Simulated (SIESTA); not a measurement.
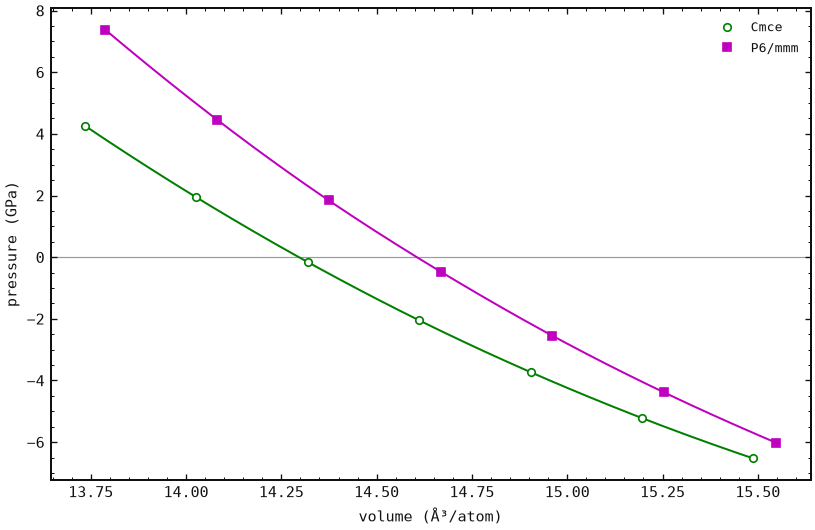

Figure. Pressure against volume, with one curve for each structure, for Si.

Settings that differ: Cmce: k mesh 4×4×4; P6/mmm: k mesh 12×12×11.

The fitted equilibrium volumes, smallest first, are Cmce 14.293, P6/mmm 14.604 Å³/atom. The fitted bulk moduli, smallest first, are Cmce 98.1, P6/mmm 111.9 GPa. For Cmce, the pressure falls from 4.26 GPa at volume 13.73 Å³/atom to −6.53 GPa at 15.49 Å³/atom, and changes sign near 14.30 Å³/atom. For P6/mmm, the pressure falls from 7.38 GPa at volume 13.79 Å³/atom to −6.02 GPa at 15.55 Å³/atom, and changes sign near 14.61 Å³/atom.

Method: DFT in numerical atomic orbitals with pseudopotentials, no spin polarisation; energies at scaled volumes of the given cell, shape and fractions fixed, counted from the fit's minimum, third-order Birch-Murnaghan fit (SIESTA 5.4.2). Level: LDA.

occupations Fermi–Dirac; smearing width 0.05 eV; potentials PseudoDojo 0.4 standard, converted to PSML, two zetas on semicore shells.

Caveats: mulliken charges mean little with such far-reaching orbitals; the atomic fractions, and in a volume scan the shape, are frozen while scaling, which makes layered, chain and framework solids too stiff.

Time and hardware: of two timed runs behind this (LDA equation of state), the shorter took 2.4 min of wall time and the longer 17 min, on one thread of Arm Neoverse V1 or Arm Neoverse V2. The hosts were shared, so the times are rough.
